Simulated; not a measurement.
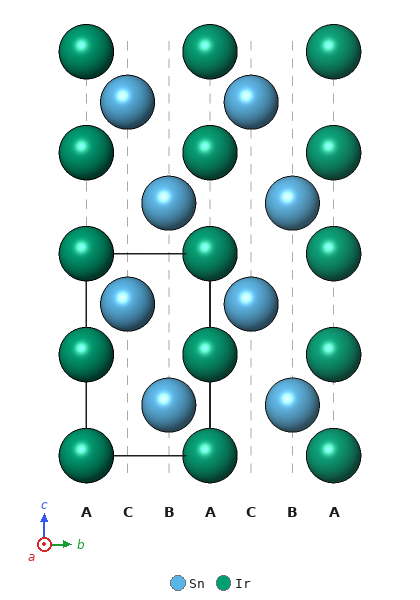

The picture looks along a close-packed row of the hexagonal mesh; c points upwards. The dashed lines mark the three columns A (0, 0), B (1/3, 2/3) and C (2/3, 1/3). The sequence starts with the first layer at or above the cell's origin.

SnIr (space group P6_3/mmc, No. 194). Coordinates: a calculation's input that goes back to an entry of the Crystallography Open Database (an earlier step may have relaxed or displaced it).

Give the sequence of layers in one repeat, with element and column.

Answer. Ir(A) – Sn(B) – Ir(A) – Sn(C) (four layers in 5.63 Å).

Heights of the layers:

```json
{"layer": "1", "atoms (column)": "Ir(A)", "height (Å)": "0.00", "to next (Å)": "1.41"}
{"layer": "2", "atoms (column)": "Sn(B)", "height (Å)": "1.41", "to next (Å)": "1.41"}
{"layer": "3", "atoms (column)": "Ir(A)", "height (Å)": "2.81", "to next (Å)": "1.41"}
{"layer": "4", "atoms (column)": "Sn(C)", "height (Å)": "4.22", "to next (Å)": "1.41"}
```

Time and hardware: the run behind this (4 atoms in its input) needed 2.5 min on one thread (processor not recorded). The program was a development build.
